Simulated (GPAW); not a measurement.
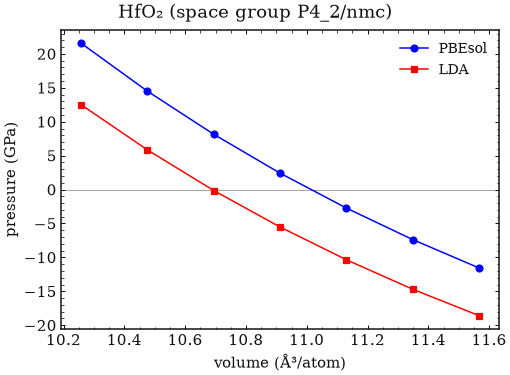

The plot gives the computed pressure against volume, with one curve for each functional, for HfO₂ (space group P4_2/nmc).

Method: PAW DFT in plane waves, on a grid or in atomic orbitals, no spin polarisation; energies at scaled volumes of the given cell, shape and fractions fixed, counted from the fit's minimum, third-order Birch-Murnaghan fit (GPAW 26.7.0). All runs: no spin polarisation.

- occupations: Fermi–Dirac
- smearing width: 0.05 eV
- wave cutoff: 800 eV

Settings that differ: PBEsol: k mesh 8×8×5, potentials PAW-data-sets-made-by gpaw-setup-for-the-functional; LDA: k mesh 5×5×4, potentials GPAW-PAW-data-sets-(gpaw-data-1.2.1).

### Order the curves by fitted equilibrium volume, smallest first.

LDA 10.695, PBEsol 11.019 Å³/atom.

### Order the curves by fitted bulk modulus, smallest first.

PBEsol 260.5, LDA 277.7 GPa.

Caveats: the atomic fractions, and in a volume scan the shape, are frozen while scaling, which makes layered, chain and framework solids too stiff.

The computed values:

PBEsol:
```csv
volume (Å³/atom),pressure (GPa)
10.26,21.58
10.48,14.51
10.69,8.15
10.91,2.42
11.13,-2.73
11.35,-7.38
11.57,-11.56
```

LDA:
```csv
volume (Å³/atom),pressure (GPa)
10.26,12.52
10.48,5.85
10.69,-0.14
10.91,-5.52
11.13,-10.35
11.35,-14.70
11.57,-18.59
```

Wall-clock times with 6 atoms in the input: LDA equation of state, 3 min on one thread of Intel Xeon 6975P-C (Granite Rapids); PBEsol equation of state, 3.2 min on 4 MPI ranks of Arm Neoverse V2. The times give a sense of scale, and aren't a controlled comparison. The hosts were shared with other jobs.
